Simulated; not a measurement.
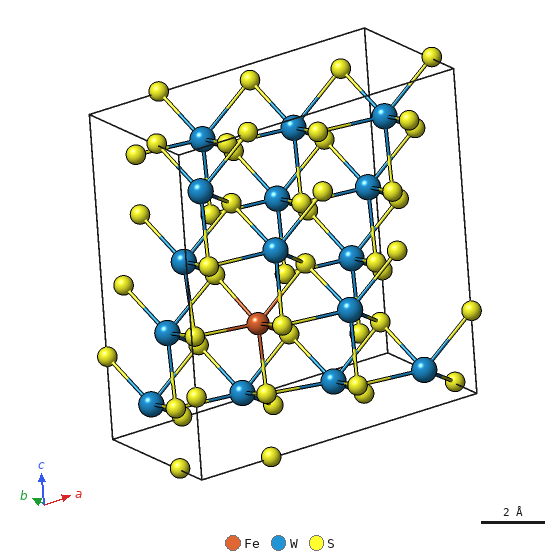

Structure drawing (ball-and-stick), viewed slightly off an axis. The supercell is drawn as a box. The host is WS2, in a cell of 48 sites, and the cell is neutral.

Which defect is modelled here, and what are its neighbours?

Iron on a tungsten site (a substitutional impurity). It is bonded to six S in a distorted trigonal prismatic arrangement at about 2.3 to 2.4 Å. Some metal-metal contacts may not be counted.

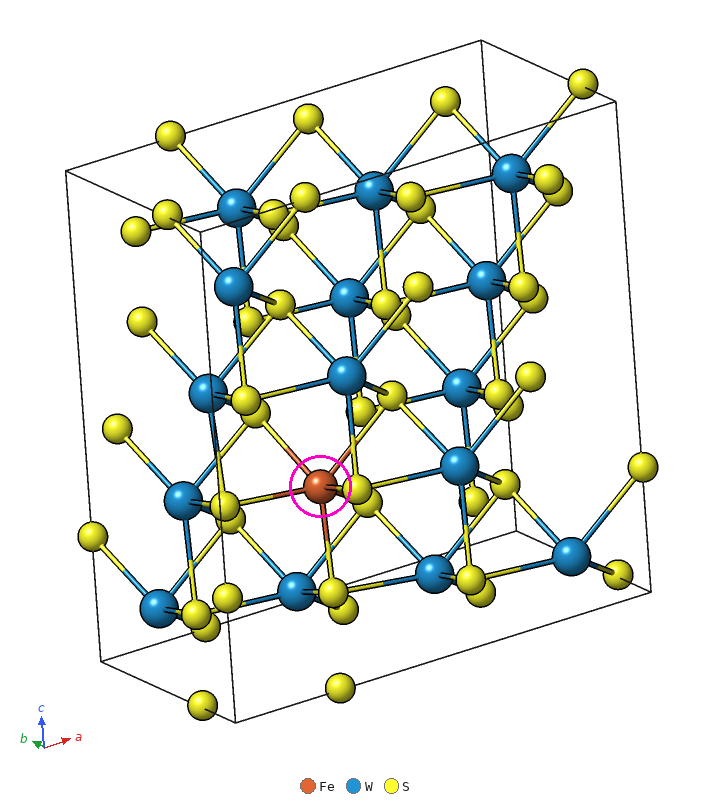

The same cell with a ring at the defect's site.

Its origin is a structure listed in the Materials Project, repeated into a supercell with a point defect put in. Earlier steps of the study may have refined or changed the cell and positions. It was set up as input for a calculation with the program.
